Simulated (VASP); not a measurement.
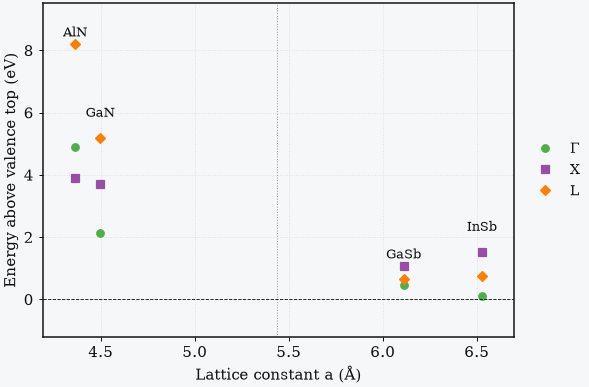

Lowest conduction level at each named k point, counted from the valence-band top at Γ, for five zincblende crystals against the lattice constant, each in the cell that this method relaxed. All by VASP with r2SCAN+rVV10, without spin-orbit coupling, no moments; potentials: VASP PAW PBE potentials, release 64 (Al, N) (AlN); VASP PAW PBE potentials, release 64 (Ga_d, N) (GaN); VASP PAW PBE potentials, release 64 (Ga_d, P) (GaP); VASP PAW PBE potentials, release 64 (Ga_d, Sb) (GaSb); VASP PAW PBE potentials, release 64 (In_d, Sb) (InSb).

| compound | a (Å) | k mesh | Γ (eV) | X (eV) | L (eV) |
| --- | --- | --- | --- | --- | --- |
| AlN | 4.363 | 10×10×10 | 4.88 | 3.89 | 8.21 |
| GaN | 4.497 | 10×10×10 | 2.13 | 3.72 | 5.18 |
| GaSb | 6.111 | 12×12×12 | 0.48 | 1.07 | 0.67 |
| InSb | 6.527 | 8×8×8 | 0.09 | 1.52 | 0.76 |

> GaP (a = 5.435 Å, dotted line) is left out. Estimate its value at Γ.

A straight line through the other values at Γ gives 1.79 eV. The run gives 2.40 eV at Γ, 1.84 eV at X and 2.04 eV at L, so the line misses by 0.61 eV: a straight line in the lattice constant doesn't capture this level.

> With the valence top at Γ, which of these have their lowest conduction level there too?

GaN, GaSb and InSb (direct among these points); AlN has it at X and GaP has it at X.

The PAW data sets were made with another functional. LDA, GGA and most meta-GGA functionals understate gaps. Spin-orbit coupling is left out, which matters for Sb and In. GaP, GaSb and InSb: the cell was derived from a database entry in an earlier step, so it needn't be the measured one. The usual form of AlN is wurtzite. The cell was derived from a database entry in an earlier step, so it needn't be the measured one. The usual form of GaN is wurtzite. The cell was derived from a database entry in an earlier step, so it needn't be the measured one. GaP: measured GaP has its conduction bottom near X; the order of its valleys hangs on the functional and the volume.

Time and hardware: 5 timed runs behind this (inputs of 2 atoms) needed 2.6 to 12 min of wall time each (median 5.3 min), on one MPI rank of Intel Xeon 6975P-C (Granite Rapids) or Intel Xeon Platinum 8375C (Ice Lake). Launch command: `mpirun -np 1 vasp_std > vasp.out`. The hosts were shared, so the times are rough.
